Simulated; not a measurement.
BN: several calculations on one system

### One mode

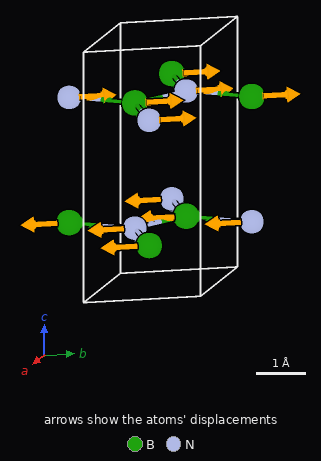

One vibrational mode of a crystal of BN relaxed at 18 GPa at the zone centre. The orange arrows give the relative displacements of the atoms. The picture is a ball-and-stick view of the cell of the calculation, seen slightly off an axis.

Method: DFT PBE+D3(BJ), scalar-relativistic, plane waves, PAW.

Input
```yaml
crystal:
  lattice:
    - [2.4760794818, 0.0, 0.0]
    - [-1.2380397409, 2.144347733, 0.0]
    - [0.0, 0.0, 5.364859054]
  atoms:
    - { symbol: B, position: [0.3333333333, 0.6666666667, 0.25] }
    - { symbol: B, position: [0.6666666667, 0.3333333333, 0.75] }
    - { symbol: "N", position: [0.3333333333, 0.6666666667, 0.75] }
    - { symbol: "N", position: [0.6666666667, 0.3333333333, 0.25] }
basis:
  ecutwfc: 420
kpoints:
  mp_grid: { grid: [12, 12, 4] }
hamiltonian:
  xc: pbe
  dispersion: d3bj
scf:
  occupations: { method: fixed }
output:
  eigenvalues: true
phonons:
  method: dfpt
  dielectric: true
  rigid_motions: translations
  eigenvectors: true
```

Launched with:
```bash
dft run input.yaml --threads 1 --pin off --max-ram 3072MiB --backend cpu --events-out ev --progress --plain --runs-dir out
```

Frequencies are those without the non-analytic (LO–TO) term.

What mode is this, and where does it lie in the spectrum?

This is the E₂g mode (doubly degenerate; one member of the set is drawn) at 122 cm⁻¹, the lowest optical level, Raman-active by symmetry. All motion is along b; whole layers move rigidly against one another; the kinetic energy is shared as N 56 %, B 44 %.

### Softest mode

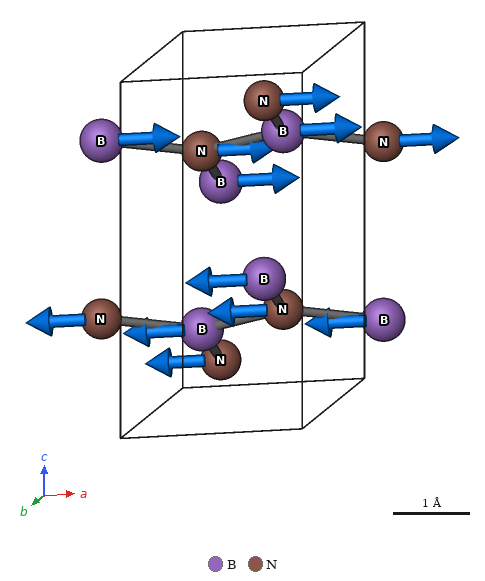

The lowest optical mode of solid BN relaxed at 35 GPa, space group P6₃/mmc (No. 194), at the zone centre. Displacements are drawn as blue arrows; their common scale and sign are arbitrary. The picture is a ball-and-stick view of the cell of the calculation, seen from a free direction.

All numbers below come from DFT PBE+D3(BJ), scalar-relativistic, plane waves, PAW. Settings: plane-wave cutoff 420 eV; k-point mesh 12 × 12 × 6; occupations fixed; target pressure 35 GPa; no spin polarisation.

Frequencies are those without the non-analytic (LO–TO) term.

Question: Is the structure stable against all modes at this point?

Answer: Yes: this softest mode has a real frequency, and so have all others here. That speaks for this wave vector alone: the rest of the zone isn't judged here. This is the E₂g mode (doubly degenerate; one member of the set is drawn) at 20.2 meV, the lowest optical level, Raman-active by symmetry. All motion is along a; whole layers move rigidly against one another; the kinetic energy is shared as N 55 %, B 45 %.

### Softest mode

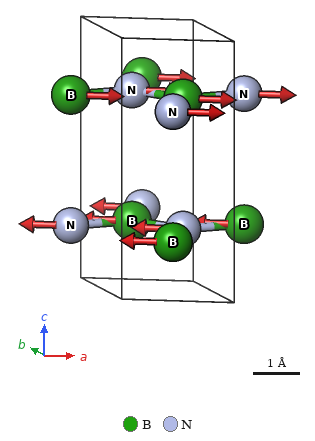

The lowest optical mode of a crystal of BN relaxed at 7 GPa, space group P6₃/mmc (No. 194), at the zone centre. The red arrows give the relative displacements of the atoms. The picture is a ball-and-stick view of the cell of the calculation, seen slightly off an axis.

Computed with DFT PBE+D3(BJ), scalar-relativistic, plane waves, PAW. Set-up: plane-wave cutoff 420 eV; k-point mesh 12 × 12 × 4; occupations fixed; target pressure 7 GPa; no spin polarisation.

Frequencies are those without the non-analytic (LO–TO) term.

Is the structure stable against all modes at this point?

Yes: this softest mode has a real frequency, and so have all others here. That speaks for this wave vector alone: the rest of the zone isn't judged here. This is the E₂g mode (doubly degenerate; one member of the set is drawn) at 84 cm⁻¹, the lowest optical level, Raman-active by symmetry. All motion is along a; whole layers move rigidly against one another; the kinetic energy is shared as N 56 %, B 44 %.

Cost: 3 timed runs behind this (PBE+D3(BJ) phonon) took 46 to 59 s of wall time each, on one thread of Intel Xeon Platinum 8488C (Sapphire Rapids). The hosts were shared, and the program was a development build.
